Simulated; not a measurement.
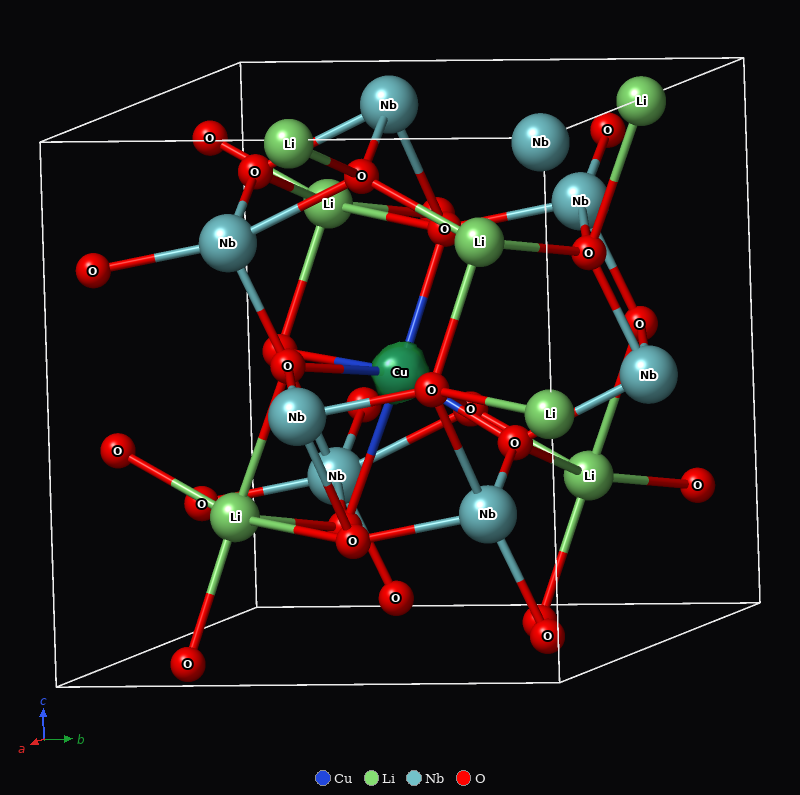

Figure 1: Cu on a lithium site in LiNbO3 (40-site supercell, charge +1 at the neutral defect's positions). Spin density (up less down): green surfaces at +0.6, none at −0.6 e/Å³, in the supercell (defect at the centre) seen slightly off an axis.

Host space group R-3; k mesh 3×3×3, Gaussian smearing of 0.05 eV; spin-polarised; the charge is compensated by a uniform background, with no correction for the cell's size. Periodic copies of the defect are only 7.7 Å apart, so its states may overlap. The defect started at one place with small seeded moments; other sites and spin states weren't tried.

All numbers below come from an electronic-structure code, DFT PBE, scalar-relativistic, plane waves, PAW.

In a PAW calculation such maps are meaningful between the atoms, not at the nuclei.

> How large is the moment, and where does it sit?

The supercell carries 1.0 μB.
- The unpaired spin is localised: about 90 % of it stands above the even share that like atoms far from the site hold, and about 80 % lies on the four atoms within 2.1 Å of the site, out of 40. The largest shares are on the Cu atom at the site (60 %) and three O atoms 2.1 Å from the site (15 % together).
- Shares are sums over atomic cells sized by the Bader volumes, so neighbours' cells catch the tails of the central atom's orbitals, and their own moments can be near zero or opposite.

Run times: 3 timed runs behind this (inputs of 40 atoms) took 14 s to 26 min of wall time each, on 4 threads of Arm Neoverse N1. Launch command: `dft run input.yaml --threads 4 --pin off --max-ram 10240MiB --backend cpu --events-out ev --progress --plain --runs-dir out`. The hosts were shared, so the times are rough. The program was a development build.
